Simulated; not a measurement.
System: SrCu₂As₂, space group I4/mmm (No. 139).

The given structure:
```cif
data_structure
_symmetry_space_group_name_H-M 'P 1'
_symmetry_Int_Tables_number 1
_cell_length_a 6.1675
_cell_length_b 6.1675
_cell_length_c 6.1675
_cell_angle_alpha 140.329
_cell_angle_beta 140.329
_cell_angle_gamma 57.355
_cell_volume 94.79
loop_
_atom_site_label
_atom_site_type_symbol
_atom_site_fract_x
_atom_site_fract_y
_atom_site_fract_z
_atom_site_occupancy
Sr1 Sr 0.00000 0.00000 0.00000 1
Cu1 Cu 0.25000 0.75000 0.50000 1
Cu2 Cu 0.75000 0.25000 0.50000 1
As1 As 0.62973 0.62973 0.00000 1
As2 As 0.37027 0.37027 0.00000 1
```

How it was computed, with an electronic-structure code: volume and cell lengths of one structure relaxed by several density functionals; plane waves with PAW datasets, Γ-centred k mesh. All runs: no spin polarisation.

```json
{"setting": "occupations", "value": "Gaussian"}
{"setting": "smearing width", "value": "0.1 eV"}
```

The space group named is that of the starting cell.

Predict the volume by functional. The cases: LDA; PBE; PBE+D3(BJ).

LDA gives 17.80 Å³/atom, PBE+D3(BJ) 18.42 Å³/atom and PBE 19.44 Å³/atom.

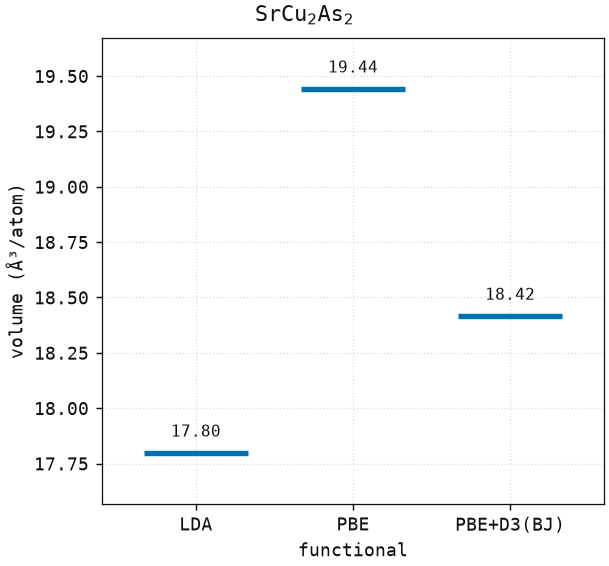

Wall time of the runs with 5 atoms in the input, where recorded: PBE+D3(BJ) cell relaxation, 1.8 min; PBE cell relaxation, 2 min; LDA cell relaxation, 2.5 min. They ran on 2 threads of Arm Neoverse V2. Each time covers all that its run computed. The hosts were shared, so the times are rough. The program was a development build.
